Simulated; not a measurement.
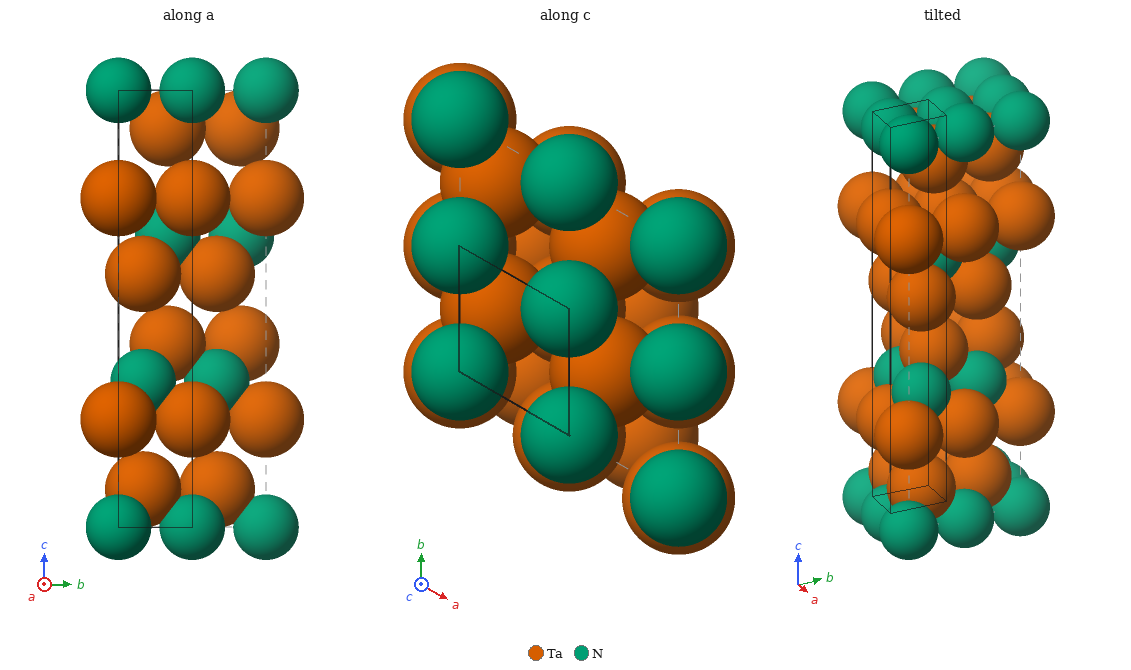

A space-filling rendering, viewed along the a axis, along the c axis and slightly off an axis. The picture spans 2×2×1 cells, one conventional unit cell being drawn with solid lines. Cell: a = 3.013 Å, b = 3.013 Å, c = 15.461 Å, α = 90.00°, β = 90.00°, γ = 120.00°.

Describe this structure.

Composition: Ta2N. Space group R-3m (No. 166), lattice rhombohedral (trigonal R). The cell comprises 3 formula units: 6 Ta, 3 N. The coordination shell of Ta holds nine Ta and three N (about 3.0 Å to Ta, 2.2 Å to N). The coordination shell of N holds six Ta in an octahedral arrangement at about 2.2 Å. Some metal-metal contacts may not be counted.

Its origin is a structure listed in the Materials Project, with elements exchanged, so it need not be a known form of the compound. Atoms and cell were optimised with DFT PBE, scalar-relativistic, plane waves, PAW.

Run time: the PBE cell relaxation behind this (3 atoms in its input) took 51 s on one thread (processor not recorded). The program was a development build.
